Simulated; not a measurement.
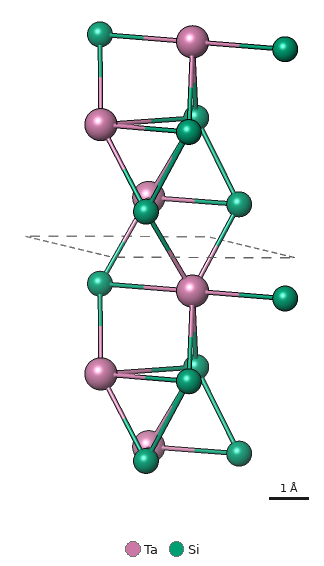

Crystalline TaSi2 (P6_422): the crystal is pulled apart rigidly along the normal of the (0 0 1) plane of the conventional cell, at a cut between a plane of Si/Ta below and one of Si/Ta above, 2.18 Å apart. One cut stands in each cell, which starts 13.1 Å high; nothing is relaxed, and the dashed outline marks the cut. The picture shows the perfect crystal around the cut (dashed). The picture is a ball-and-stick view of the layers on both sides of the cut, seen from the side, nearly along the cut plane.

The calculation used an electronic-structure code, DFT r2SCAN, scalar-relativistic, plane waves, PAW. Settings: plane-wave cutoff 500 eV; k-point mesh 9 × 9 × 3; occupations gaussian; smearing width 0.15 eV; no spin polarisation. Energies (free energies at the smearing named) are counted from the relaxed crystal.

```
Ta Si
1.0
    -4.77997    0.00000    0.00000
    -2.38998   -4.13957    0.00000
     0.00000    0.00000   13.10951
Ta Si
6 12
Direct
  0.50000 0.00000 0.00000
  0.50000 0.00000 0.50000
  0.00000 0.50000 0.33333
  0.00000 0.50000 0.83333
  0.50000 0.50000 0.16667
  0.50000 0.50000 0.66667
  0.15827 0.68345 0.00000
  0.15827 0.68345 0.50000
  0.31655 0.84173 0.33333
  0.31655 0.84173 0.83333
  0.15827 0.15827 0.16667
  0.15827 0.15827 0.66667
  0.84173 0.31655 0.00000
  0.84173 0.31655 0.50000
  0.68345 0.15827 0.33333
  0.68345 0.15827 0.83333
  0.84173 0.84173 0.16667
  0.84173 0.84173 0.66667
```

**What energies does the calculation give (the opening: 0.00, 0.50, 1.00, 2.00, 3.00, 6.00 Å)?**

| opening (Å) | ΔE per area (J/m²) |
| --- | --- |
| 0.00 | 0.00 |
| 0.50 | 1.34 |
| 1.00 | 3.17 |
| 2.00 | 4.86 |
| 3.00 | 5.15 |
| 6.00 | 5.24 |

At the widest opening, 6.00 Å, the energy has risen by 5.24 J/m², where the curve has levelled off: this is the ideal work of separation, the sum of the two unrelaxed surface energies of a slab 13.1 Å thick. The steepest rise lies between 0.50 Å and 1.00 Å, with a mean traction of about 37 GPa.

Time and hardware: 6 of the runs behind this (r2SCAN single point; inputs of 18 atoms) needed 66 s to 2.5 min of wall time each (median 2.1 min), on 2 threads of Arm Neoverse V2. Launch command: `dft run input.yaml --threads 2 --pin off --max-ram 5120MiB --backend cpu --events-out ev --progress --plain --runs-dir out`. The hosts were shared, and the program was a development build.
